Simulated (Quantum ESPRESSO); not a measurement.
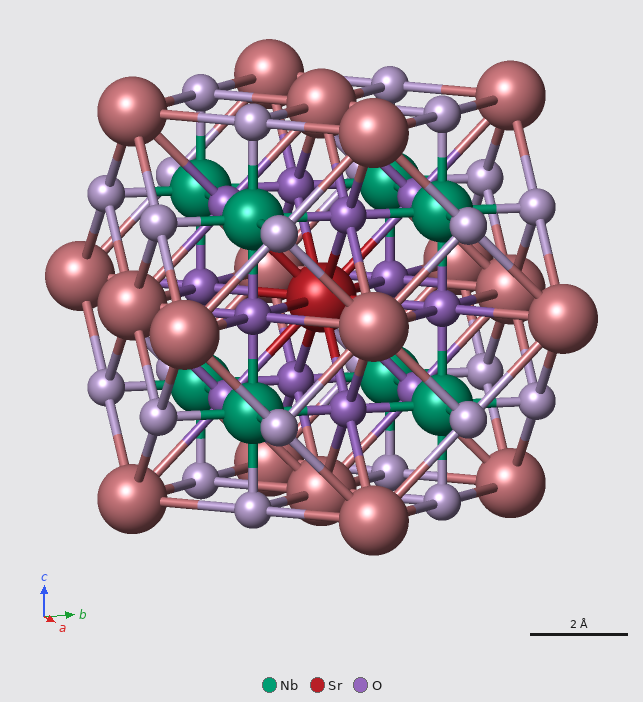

The input geometry (ball-and-stick view of the cell of the calculation, seen slightly off an axis; neighbours outside the cell are drawn fainter). An atom can appear more than once, as a periodic image.

## SrNbO3: geometry relaxation (part 1 of 2)

System: SrNbO3 (P4/mmm, 5 atoms in the cell).
Method: Kohn-Sham DFT of a periodic cell, PBEsol, GBRV 1.5 PBEsol, no spin polarisation (Quantum ESPRESSO 7.5).

The structure derives from a Materials Project entry.

The input
```
&CONTROL
  calculation = 'relax'
  prefix = 'pwscf'
  outdir = './tmp'
  pseudo_dir = './pseudo'
  tprnfor = .true.
  tstress = .true.
  disk_io = 'low'
  nstep = 40
  forc_conv_thr = 0.0004
  etot_conv_thr = 1d-05
/
&SYSTEM
  ibrav = 0
  nat = 5
  ntyp = 3
  ecutwfc = 45
  ecutrho = 360
  nbnd = 29
  occupations = 'smearing'
  smearing = 'fd'
  degauss = 0.00367493
/
&ELECTRONS
  conv_thr = 1d-09
  electron_maxstep = 120
  mixing_beta = 0.5
/
&IONS
  ion_dynamics = 'bfgs'
/
ATOMIC_SPECIES
Nb    92.9064 nb_pbesol_v1.uspp.F.UPF
Sr    87.6200 sr_pbesol_v1.uspp.F.UPF
O     15.9990 o_pbesol_v1.2.uspp.F.UPF
CELL_PARAMETERS angstrom
   4.1103866543    0.0000000000    0.0000000000
   0.0000000000    4.0696897567    0.0000000000
   0.0000000000    0.0000000000    4.0696897567
ATOMIC_POSITIONS crystal
Nb     0.0000000000    0.0000000000    0.0000000000
Sr     0.5000000000    0.5000000000    0.5000000000
O      0.5000000000    0.0000000000    0.0000000000
O      0.0000000000    0.0000000000    0.5000000000
O      0.0000000000    0.5000000000    0.0000000000
K_POINTS automatic
7 7 7 0 0 0
```

Run as:
```bash
OMP_NUM_THREADS=1 mpirun -n 2 pw.x -nk 2 -in pw.in > pw.out
```

Output
```
This program is part of the open-source Quantum ESPRESSO suite
     for quantum simulation of materials; please cite
         "P. Giannozzi et al., J. Phys.:Condens. Matter 21 395502 (2009);
         "P. Giannozzi et al., J. Phys.:Condens. Matter 29 465901 (2017);
         "P. Giannozzi et al., J. Chem. Phys. 152 154105 (2020);
          URL
     in publications or presentations arising from this work. More details at

     Message from routine setup:
     using ibrav=0 with symmetry is DISCOURAGED, use correct ibrav instead

     K-points division:     npool     =       2
     Subspace diagonalization in iterative solution of the eigenvalue problem:
     a serial algorithm will be used

     G-vector sticks info
     --------------------
     sticks:   dense  smooth     PW     G-vecs:    dense   smooth      PW
     Sum        1717     861    251                52947    18837    2995

     Using Slab Decomposition

     bravais-lattice index     =            0
     lattice parameter (alat)  =       7.7675  a.u.
     unit-cell volume          =     459.4115 (a.u.)^3
     number of atoms/cell      =            5
     number of atomic types    =            3
     number of electrons       =        41.00
     number of Kohn-Sham states=           29
     kinetic-energy cutoff     =      45.0000  Ry
     charge density cutoff     =     360.0000  Ry
     scf convergence threshold =      1.0E-09
     mixing beta               =       0.5000
     number of iterations used =            8  plain     mixing
     energy convergence thresh.=      1.0E-05
     force convergence thresh. =      4.0E-04
     Exchange-correlation= SLA  PW   PSX  PSC
                           (   1   4  10   8   0   0   0)
     nstep                     =           40

     celldm(1)=   7.767505  celldm(2)=   0.000000  celldm(3)=   0.000000
     celldm(4)=   0.000000  celldm(5)=   0.000000  celldm(6)=   0.000000

     crystal axes: (cart. coord. in units of alat)
               a(1) = (   1.000000   0.000000   0.000000 )
               a(2) = (   0.000000   0.990099   0.000000 )
               a(3) = (   0.000000   0.000000   0.990099 )

     reciprocal axes: (cart. coord. in units 2 pi/alat)
               b(1) = (  1.000000  0.000000  0.000000 )
               b(2) = (  0.000000  1.010000  0.000000 )
               b(3) = (  0.000000  0.000000  1.010000 )

     PseudoPot. # 1 for Nb read from file:
     nb_pbesol_v1.uspp.F.UPF
     Pseudo is Ultrasoft + core correction, Zval = 13.0
     Generated by new atomic code, or converted to UPF format
     Using radial grid of  887 points,  6 beta functions with:
                l(1) =   0
                l(2) =   0
                l(3) =   1
                l(4) =   1
                l(5) =   2
                l(6) =   2
     Q(r) pseudized with  6 coefficients,  rinner =    1.000   1.000   1.000
                                                       1.000   1.000

     PseudoPot. # 2 for Sr read from file:
     sr_pbesol_v1.uspp.F.UPF
     Pseudo is Ultrasoft + core correction, Zval = 10.0
     Generated by new atomic code, or converted to UPF format
     Using radial grid of  883 points,  6 beta functions with:
                l(1) =   0
                l(2) =   0
                l(3) =   1
                l(4) =   1
                l(5) =   2
                l(6) =   2
     Q(r) pseudized with  6 coefficients,  rinner =    1.400   1.400   1.400
                                                       1.400   1.400

     PseudoPot. # 3 for O  read from file:
     o_pbesol_v1.2.uspp.F.UPF
     Pseudo is Ultrasoft + core correction, Zval =  6.0
     Generated by new atomic code, or converted to UPF format
     Using radial grid of  737 points,  5 beta functions with:
                l(1) =   0
                l(2) =   0
                l(3) =   1
                l(4) =   1
                l(5) =   2
     Q(r) pseudized with  8 coefficients,  rinner =    0.900   0.900   0.900
                                                       0.900   0.900

     atomic species   valence    mass     pseudopotential
     Nb               13.00    92.90640     Nb( 1.00)
     Sr               10.00    87.62000     Sr( 1.00)
     O                 6.00    15.99900     O ( 1.00)

     16 Sym. Ops., with inversion, found

   Cartesian axes

     site n.     atom                  positions (alat units)
         1        Nb     tau(   1) = (   0.0000000   0.0000000   0.0000000  )
         2        Sr     tau(   2) = (   0.5000000   0.4950495   0.4950495  )
         3        O      tau(   3) = (   0.5000000   0.0000000   0.0000000  )
         4        O      tau(   4) = (   0.0000000   0.0000000   0.4950495  )
         5        O      tau(   5) = (   0.0000000   0.4950495   0.0000000  )

     number of k points=    40  Fermi-Dirac smearing, width (Ry)=  0.0037
                       cart. coord. in units 2pi/alat
        k(    1) = (   0.0000000   0.0000000   0.0000000), wk =   0.0058309
        k(    2) = (   0.0000000   0.0000000   0.1442857), wk =   0.0233236
        k(    3) = (   0.0000000   0.0000000   0.2885714), wk =   0.0233236
        k(    4) = (   0.0000000   0.0000000   0.4328571), wk =   0.0233236
        k(    5) = (   0.0000000   0.1442857   0.1442857), wk =   0.0233236
        k(    6) = (   0.0000000   0.1442857   0.2885714), wk =   0.0466472
        k(    7) = (   0.0000000   0.1442857   0.4328571), wk =   0.0466472
        k(    8) = (   0.0000000   0.2885714   0.2885714), wk =   0.0233236
        k(    9) = (   0.0000000   0.2885714   0.4328571), wk =   0.0466472
        k(   10) = (   0.0000000   0.4328571   0.4328571), wk =   0.0233236
        k(   11) = (   0.1428571   0.0000000   0.0000000), wk =   0.0116618
        k(   12) = (   0.1428571   0.0000000   0.1442857), wk =   0.0466472
        k(   13) = (   0.1428571   0.0000000   0.2885714), wk =   0.0466472
        k(   14) = (   0.1428571   0.0000000   0.4328571), wk =   0.0466472
        k(   15) = (   0.1428571   0.1442857   0.1442857), wk =   0.0466472
        k(   16) = (   0.1428571   0.1442857   0.2885714), wk =   0.0932945
        k(   17) = (   0.1428571   0.1442857   0.4328571), wk =   0.0932945
        k(   18) = (   0.1428571   0.2885714   0.2885714), wk =   0.0466472
        k(   19) = (   0.1428571   0.2885714   0.4328571), wk =   0.0932945
        k(   20) = (   0.1428571   0.4328571   0.4328571), wk =   0.0466472
        k(   21) = (   0.2857143   0.0000000   0.0000000), wk =   0.0116618
        k(   22) = (   0.2857143   0.0000000   0.1442857), wk =   0.0466472
        k(   23) = (   0.2857143   0.0000000   0.2885714), wk =   0.0466472
        k(   24) = (   0.2857143   0.0000000   0.4328571), wk =   0.0466472
        k(   25) = (   0.2857143   0.1442857   0.1442857), wk =   0.0466472
        k(   26) = (   0.2857143   0.1442857   0.2885714), wk =   0.0932945
        k(   27) = (   0.2857143   0.1442857   0.4328571), wk =   0.0932945
        k(   28) = (   0.2857143   0.2885714   0.2885714), wk =   0.0466472
        k(   29) = (   0.2857143   0.2885714   0.4328571), wk =   0.0932945
        k(   30) = (   0.2857143   0.4328571   0.4328571), wk =   0.0466472
        k(   31) = (   0.4285714   0.0000000   0.0000000), wk =   0.0116618
        k(   32) = (   0.4285714   0.0000000   0.1442857), wk =   0.0466472
        k(   33) = (   0.4285714   0.0000000   0.2885714), wk =   0.0466472
        k(   34) = (   0.4285714   0.0000000   0.4328571), wk =   0.0466472
        k(   35) = (   0.4285714   0.1442857   0.1442857), wk =   0.0466472
        k(   36) = (   0.4285714   0.1442857   0.2885714), wk =   0.0932945
        k(   37) = (   0.4285714   0.1442857   0.4328571), wk =   0.0932945
        k(   38) = (   0.4285714   0.2885714   0.2885714), wk =   0.0466472
        k(   39) = (   0.4285714   0.2885714   0.4328571), wk =   0.0932945
        k(   40) = (   0.4285714   0.4328571   0.4328571), wk =   0.0466472

     Dense  grid:    52947 G-vectors     FFT dimensions: (  48,  48,  48)

     Smooth grid:    18837 G-vectors     FFT dimensions: (  36,  36,  36)

     Check: negative core charge=   -0.000002

     Initial potential from superposition of free atoms

     starting charge      40.9667, renormalised to      41.0000

     negative rho (up, down):  6.399E-02 0.000E+00
     Starting wfcs are   38 randomized atomic wfcs

     Self-consistent Calculation

     iteration #  1     ecut=    45.00 Ry     beta= 0.50
     Davidson diagonalization with overlap
     ethr =  1.00E-02,  avg # of iterations =  2.0

     negative rho (up, down):  6.422E-02 0.000E+00

     total energy              =    -284.58606452 Ry
     estimated scf accuracy    <       1.87248413 Ry

     iteration #  2     ecut=    45.00 Ry     beta= 0.50
     Davidson diagonalization with overlap
     ethr =  4.57E-03,  avg # of iterations =  2.8

     negative rho (up, down):  6.481E-02 0.000E+00

     total energy              =    -285.05335069 Ry
     estimated scf accuracy    <       1.27498508 Ry

     iteration #  3     ecut=    45.00 Ry     beta= 0.50
     Davidson diagonalization with overlap
     ethr =  3.11E-03,  avg # of iterations =  2.0

     negative rho (up, down):  6.568E-02 0.000E+00

     total energy              =    -285.29775488 Ry
     estimated scf accuracy    <       0.02260907 Ry

     iteration #  4     ecut=    45.00 Ry     beta= 0.50
     Davidson diagonalization with overlap
     ethr =  5.51E-05,  avg # of iterations =  4.5

     negative rho (up, down):  6.640E-02 0.000E+00

     total energy              =    -285.30068426 Ry
     estimated scf accuracy    <       0.00427591 Ry

     iteration #  5     ecut=    45.00 Ry     beta= 0.50
     Davidson diagonalization with overlap
     ethr =  1.04E-05,  avg # of iterations =  4.6

     negative rho (up, down):  6.638E-02 0.000E+00

     total energy              =    -285.30134215 Ry
     estimated scf accuracy    <       0.00141594 Ry

     iteration #  6     ecut=    45.00 Ry     beta= 0.50
     Davidson diagonalization with overlap
     ethr =  3.45E-06,  avg # of iterations =  2.0

     negative rho (up, down):  6.633E-02 0.000E+00

     total energy              =    -285.30132534 Ry
     estimated scf accuracy    <       0.00023186 Ry

     iteration #  7     ecut=    45.00 Ry     beta= 0.50
     Davidson diagonalization with overlap
     ethr =  5.66E-07,  avg # of iterations =  4.4

     negative rho (up, down):  6.633E-02 0.000E+00

     total energy              =    -285.30142909 Ry
     estimated scf accuracy    <       0.00021569 Ry

     iteration #  8     ecut=    45.00 Ry     beta= 0.50
     Davidson diagonalization with overlap
     ethr =  5.26E-07,  avg # of iterations =  1.8

     negative rho (up, down):  6.629E-02 0.000E+00

     total energy              =    -285.30141628 Ry
     estimated scf accuracy    <       0.00004683 Ry

     iteration #  9     ecut=    45.00 Ry     beta= 0.50
     Davidson diagonalization with overlap
     ethr =  1.14E-07,  avg # of iterations =  3.5

     negative rho (up, down):  6.629E-02 0.000E+00

     total energy              =    -285.30143121 Ry
     estimated scf accuracy    <       0.00000617 Ry

     iteration # 10     ecut=    45.00 Ry     beta= 0.50
     Davidson diagonalization with overlap
     ethr =  1.51E-08,  avg # of iterations =  1.9

     negative rho (up, down):  6.629E-02 0.000E+00

     total energy              =    -285.30143093 Ry
     estimated scf accuracy    <       0.00000151 Ry

     iteration # 11     ecut=    45.00 Ry     beta= 0.50
     Davidson diagonalization with overlap
     ethr =  3.67E-09,  avg # of iterations =  3.2

     negative rho (up, down):  6.629E-02 0.000E+00

     total energy              =    -285.30143123 Ry
     estimated scf accuracy    <          1.3E-09 Ry

     iteration # 12     ecut=    45.00 Ry     beta= 0.50
     Davidson diagonalization with overlap
     ethr =  3.10E-12,  avg # of iterations =  5.5

     negative rho (up, down):  6.629E-02 0.000E+00

     End of self-consistent calculation

          k = 0.0000 0.0000 0.0000 (  2341 PWs)   bands (ev):

   -43.7182 -23.4377 -19.9198 -19.9198 -19.9000  -7.3524  -6.8325  -6.7698
    -5.4302  -5.4204  -5.4204   7.2302   7.2900   7.2900   8.3390   8.3771
     8.3771   8.9693   8.9797   8.9797  11.7404  11.7404  11.7652  14.3664
    14.6234  14.6944  15.6178  15.7368  17.7851

          k = 0.0000 0.0000 0.1443 (  2353 PWs)   bands (ev):

   -43.7179 -23.4359 -19.9450 -19.9189 -19.8991  -7.3537  -6.7864  -6.7350
    -5.4257  -5.4158  -5.3226   6.9589   7.1942   7.2520   8.0872   8.1244
     8.2341   8.3757   8.8897   8.9021  11.7880  12.2604  12.2818  14.7711
    14.9281  14.9913  15.6532  16.4311  17.6274

          k = 0.0000 0.0000 0.2886 (  2340 PWs)   bands (ev):

   -43.7172 -23.4319 -20.0005 -19.9167 -19.8970  -7.4548  -6.7700  -6.4168
    -5.4156  -5.4055  -5.1327   6.0135   7.1182   7.1674   7.5769   7.6093
     7.6528   7.9477   8.8035   8.8142  11.9012  13.3113  13.3252  15.4789
    15.5837  15.7328  15.9670  17.2830  17.7404

          k = 0.0000 0.0000 0.4329 (  2356 PWs)   bands (ev):

   -43.7167 -23.4287 -20.0442 -19.9151 -19.8953  -7.5582  -6.7613  -6.0837
    -5.4075  -5.3972  -5.0009   5.1684   7.0803   7.1081   7.2064   7.2741
     7.3380   7.7407   8.7602   8.7683  11.9993  14.1567  14.1615  15.6324
    16.0959  16.2565  17.0115  17.1165  18.0749

          k = 0.0000 0.1443 0.1443 (  2359 PWs)   bands (ev):

   -43.7176 -23.4340 -19.9450 -19.9435 -19.8982  -7.3153  -6.7496  -6.7219
    -5.4208  -5.3747  -5.2780   6.7855   7.0320   7.1534   7.6374   7.8947
     8.2913   8.3659   8.5561   8.7661  12.2394  12.3580  12.6144  15.1061
    15.2040  15.2742  16.0176  16.8122  17.6173

          k = 0.0000 0.1443 0.2886 (  2349 PWs)   bands (ev):

   -43.7169 -23.4297 -20.0002 -19.9425 -19.8960  -7.3588  -6.7154  -6.4723
    -5.4097  -5.3397  -5.1374   5.9929   6.5989   7.0649   7.1739   7.4843
     7.8019   8.3240   8.4689   8.6365  12.3882  13.3402  13.4548  15.7041
    15.9018  15.9669  16.3654  17.4150  17.9903

          k = 0.0000 0.1443 0.4329 (  2330 PWs)   bands (ev):

   -43.7163 -23.4262 -20.0442 -19.9411 -19.8943  -7.4416  -6.6951  -6.1866
    -5.4008  -5.3059  -5.0306   5.1646   6.2660   7.0109   7.0608   7.1811
     7.5843   8.2921   8.3399   8.5823  12.4748  14.1673  14.2296  15.9865
    16.4092  16.4566  17.2307  17.2358  18.1147

          k = 0.0000 0.2886 0.2886 (  2336 PWs)   bands (ev):
```

The PBEsol relaxation behind this (5 atoms in its input) took 31 s of wall time on 2 MPI ranks of Arm Neoverse V2. The host was shared, so the time is rough.
